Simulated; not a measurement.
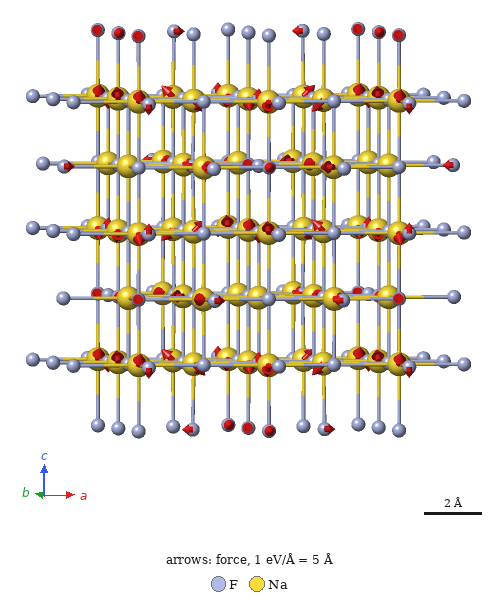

Starting geometry of a defect cell of composition Na$_{15}$F$_{17}$ (cell charge +2) with the computed forces as red arrows. The picture is a ball-and-stick view of the conventional cell (2 times the calculation's cell), seen from a free direction. Lengths and directions refer to the drawn axes.

Case: F on a Na site (a), charge +2, atoms relaxed at the host's cell.

These are results of DFT PBE, scalar-relativistic, plane waves, PAW, not measurements.

The input:
```yaml
crystal:
  lattice:
    - [-4.6999823628, 4.6999823628, 4.6999823628]
    - [4.6999823628, -4.6999823628, 4.6999823628]
    - [4.6999823628, 4.6999823628, -4.6999823628]
  atoms:
    - { symbol: F, position: [0.0, 0.25, 0.75] }
    - { symbol: Na, position: [0.0, 0.4989627882, 0.5010372118] }
    - { symbol: Na, position: [0.0, 0.75, 0.25] }
    - { symbol: Na, position: [0.2489627882, 0.0010372118, 0.75] }
    - { symbol: Na, position: [0.0, 0.0010372118, -0.0010372118] }
    - { symbol: Na, position: [0.2489627882, 0.25, 0.5010372118] }
    - { symbol: Na, position: [0.2489627882, 0.4989627882, 0.2479255764] }
    - { symbol: Na, position: [0.5, 0.75, 0.75] }
    - { symbol: Na, position: [0.2489627882, 0.7479255764, -0.0010372118] }
    - { symbol: Na, position: [0.5020744236, 0.0010372118, 0.5010372118] }
    - { symbol: Na, position: [0.5, 0.25, 0.25] }
    - { symbol: Na, position: [0.7510372118, 0.4989627882, 0.75] }
    - { symbol: Na, position: [0.4979255764, 0.4989627882, -0.0010372118] }
    - { symbol: Na, position: [0.7510372118, 0.7520744236, 0.5010372118] }
    - { symbol: Na, position: [0.7510372118, 0.0010372118, 0.2520744236] }
    - { symbol: Na, position: [0.7510372118, 0.25, -0.0010372118] }
    - { symbol: F, position: [0.5, 0.75, 0.25] }
    - { symbol: F, position: [0.5, 0.0, 0.0] }
    - { symbol: F, position: [0.5, 0.25, 0.75] }
    - { symbol: F, position: [0.75, 0.5, 0.25] }
    - { symbol: F, position: [0.5, 0.5, 0.5] }
    - { symbol: F, position: [0.75, 0.75, 0.0] }
    - { symbol: F, position: [0.7465211696, -0.0034788304, 0.75] }
    - { symbol: F, position: [0.0, 0.25, 0.25] }
    - { symbol: F, position: [0.7465211696, 0.25, 0.4965211696] }
    - { symbol: F, position: [0.0, 0.5034788304, 0.0034788304] }
    - { symbol: F, position: [0.0, 0.75, 0.75] }
    - { symbol: F, position: [0.25, 0.0, 0.25] }
    - { symbol: F, position: [0.0, -0.0034788304, 0.4965211696] }
    - { symbol: F, position: [0.2534788304, 0.25, 0.0034788304] }
    - { symbol: F, position: [0.2534788304, 0.5034788304, 0.75] }
    - { symbol: F, position: [0.25, 0.75, 0.5] }
  host:
    lattice:
      - [0.0, 2.3499911814, 2.3499911814]
      - [2.3499911814, 0.0, 2.3499911814]
      - [2.3499911814, 2.3499911814, 0.0]
    atoms:
      - { symbol: Na, position: [0.0, 0.0, 0.0] }
      - { symbol: F, position: [0.5, 0.5, 0.5] }
total_charge: 2
basis:
  ecutwfc: 420
  xc_grid: 2
kpoints:
  mp_grid: { grid: [2, 2, 2], shift: [0.5, 0.5, 0.5] }
hamiltonian:
  xc: pbe
scf:
  occupations: { method: gaussian, width: 0.01 }
output:
  forces: true
  stress: false
  eigenvalues: true
  charged_corrections:
    defect_position: [0.0, 0.25, 0.75]
    epsilon: [[5.6239, 0.0, 0.0], [0.0, 5.6239, 0.0], [0.0, 0.0, 5.6239]]
  write_density: true
  write_potential: true
  elf: true
  volumetric_format: npy
relax:
  adjacent_minimum: "off"
  f_tol: 0.025
  max_steps: 45
```

Launched with:
```bash
dft run input.yaml --threads 4 --pin off --max-ram 6144MiB --backend cpu --events-out ev --progress --plain --runs-dir out
```

Q: Is this structure relaxed? If not, where do the atoms go?

A: It isn't relaxed: the largest force vector, on Na atoms, is 0.12 eV/Å. The atoms end up moving mostly along the starting forces (cosine between the two patterns 0.97). After 2 geometry steps the energy has fallen by 33.5 meV per cell of the calculation. The largest force component goes from 0.084 to 0.0014 eV/Å. The largest moves, 0.039 Å, are those of F23, F25, F26, F29, F30 and F31. F26 goes along +a. Largest moves by element: F 0.039 Å, Na 0.034 Å. The cell doesn't change. Near-neighbour distances that change, for instance: Na11–F25 2.317 → 2.278 Å, Na10–Na12 3.310 → 3.275 Å, Na10–F28 2.360 → 2.384 Å, Na10–F23 2.341 → 2.318 Å. Among the angles between lasting bonds that change: Na4–F29–Na15 177.9° → 174.8°, F25–Na2–F31 92.1° → 95.2°, F20–Na2–F31 178.7° → 176.6°. The run may lie on a higher electronic state than the lowest, so the end point isn't shown to be the ground-state structure. Cost: 63 s on 4 threads of Arm Neoverse V1, with other jobs on the host, peak memory 1.1 GiB.

Limits of the set-up: the k-point mesh may be coarse for a cell with partly filled bands; the periodic images lie only 8.1 Å apart, so the values are limited by the cell's size; the cell is charged, on a uniform background, and energies carry no finite-size correction.
